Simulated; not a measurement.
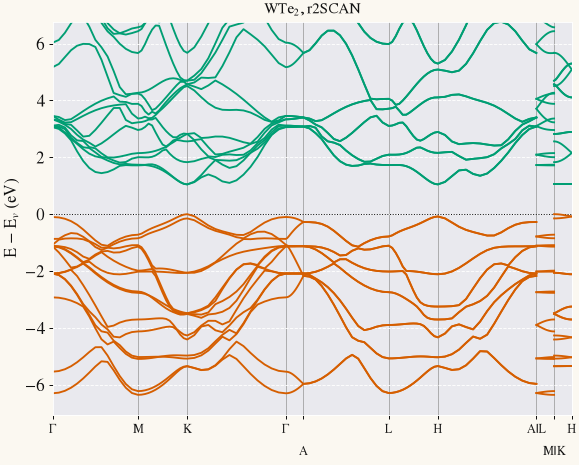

Band structure. Energies are counted from the top of the valence band.

Q: Which Bravais lattice do the labels of the path belong to?

A: A hexagonal (primitive) lattice: the path Γ–M–K–Γ–A–L–H–A|L–M|K–H runs through the special points of its Brillouin zone.

Structure: WTe2, space group P6_3/mmc (No. 194), 6 atoms in the cell; a = 3.562 Å, c = 14.847 Å (hexagonal axes).

r2SCAN, built-in PAW, no spin polarisation, no spin-orbit coupling, 9×9×2 k mesh, 500 eV cutoff, Fermi-Dirac smearing of 0.05 eV.

Q: What does the band structure say about the gap?

A: The bands leave a gap. The gap along this path is 1.05 eV and direct: both edges lie at K. At H the top valence band lies only 0.08 eV lower.

Q: How much do the top valence band and the lowest conduction band disperse along the path?

A: The top valence band spans 1.1 eV and the lowest conduction band 2.0 eV.

Q: What are the direct gaps at A, H and K?

A: The direct gaps are 3.36 eV at A, 1.13 eV at H and 1.05 eV at K.

Q: How many bands meet at the valence-band top?

A: The top valence level at K is a single band, not degenerate (spin aside). The next level lies only 0.15 eV lower.

Spin-orbit coupling is left out, which matters for W and Te. The PAW data sets were made with another functional. LDA, GGA and most meta-GGA functionals understate gaps. The usual form of WTe2 is orthorhombic (Td).

Run time: a run of the r2SCAN band structure behind this (6 atoms in its input) needed 73 s of wall time on one thread of Intel Xeon at 2.3 GHz, with a peak memory of 1.2 GiB. The command was `dft run input.yaml --threads 1 --pin off --max-ram 3584MiB --backend cpu --events-out ev --progress --plain --runs-dir out`. The host was shared, and the program was a development build.
